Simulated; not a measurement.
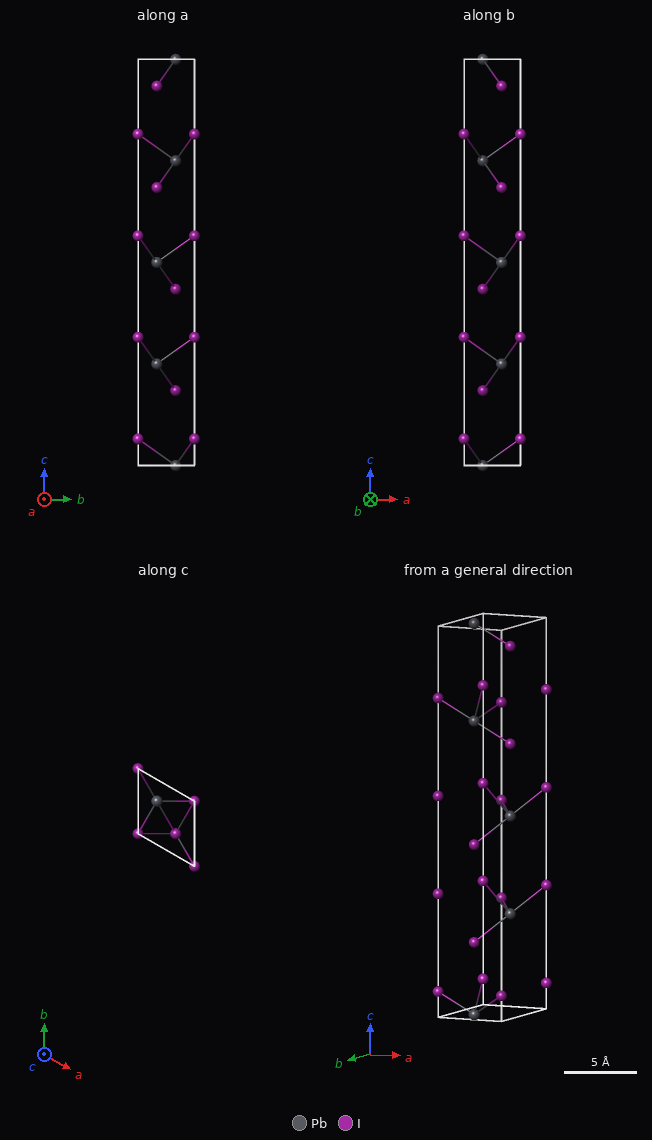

The figure gives a ball-and-stick picture of the atoms, viewed along the a axis, along the b axis, along the c axis and from a general direction. One conventional unit cell is framed, with atoms on its boundary repeated.

Pairs joined by sticks: I–Pb up to 3.70 Å (cut-off distances).

What is the chemical formula?

PbI$_{2}$. The cell holds 4 Pb, 8 I, counting shared atoms by their share.

Which Bravais lattice does it have?

Primitive hexagonal.

Name the space group.

P6_3mc (No. 186).

Describe the connectivity.

The contacts within bonding distance build PbI2 layers parallel to (001).

Its origin is a structure listed in the Materials Project. Earlier steps of the study may have refined or changed the cell and positions. A calculation with the program used it as input.

Cost: the PBEsol single point behind this (12 atoms in its input) needed 17 s of wall time on one NVIDIA H100 GPU, with 2 threads of AMD EPYC 7R13 (Zen 3). The host was shared, and the program was a development build.
